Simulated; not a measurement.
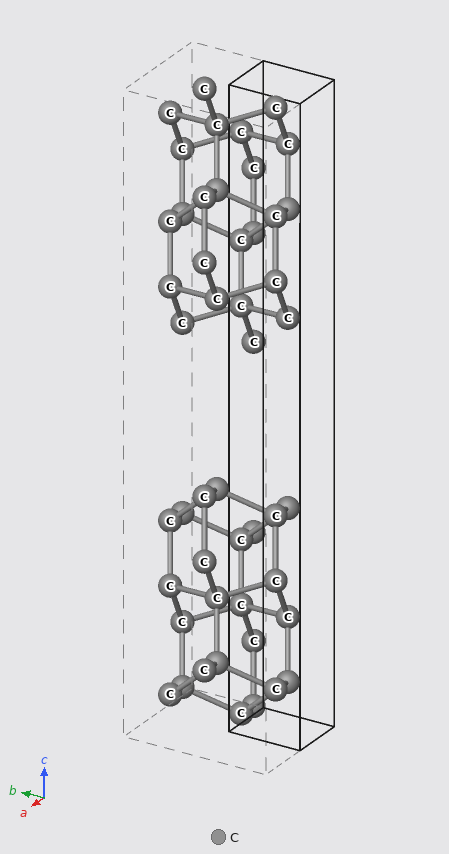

The figure gives a ball-and-stick picture of the atoms, viewed from a general direction. The solid frame is a single conventional unit cell within a 2×2×1 block. Cell: a = 2.503 Å, b = 2.503 Å, c = 15.507 Å, α = 90.00°, β = 90.00°, γ = 120.00°.

What structure is drawn here?

The element is carbon. It is primitive hexagonal, space group P-6m2 (No. 187). The cell holds twelve atoms. Neighbours within bonding distance: C 3 to 4 (mean 3.8). The contacts within bonding distance build C layers parallel to (001).

Starting structure: an entry, possibly a prediction, of the Crystallography Open Database. The crystal was then opened or pressed together across a cut. The program was used for an electronic-structure calculation on it.

At this level of theory the run's own cell isn't at rest (forces up to 4.6 eV/Å), so its distances can differ from those at equilibrium, the more so the softer the solid.

The r2SCAN single point behind this (12 atoms in its input) needed 8.1 s (wall time) on 2 threads of AMD EPYC 7R43 (Zen 3), with a peak memory of 0.55 GiB. The host was shared, so the time is rough. The program was a development build.
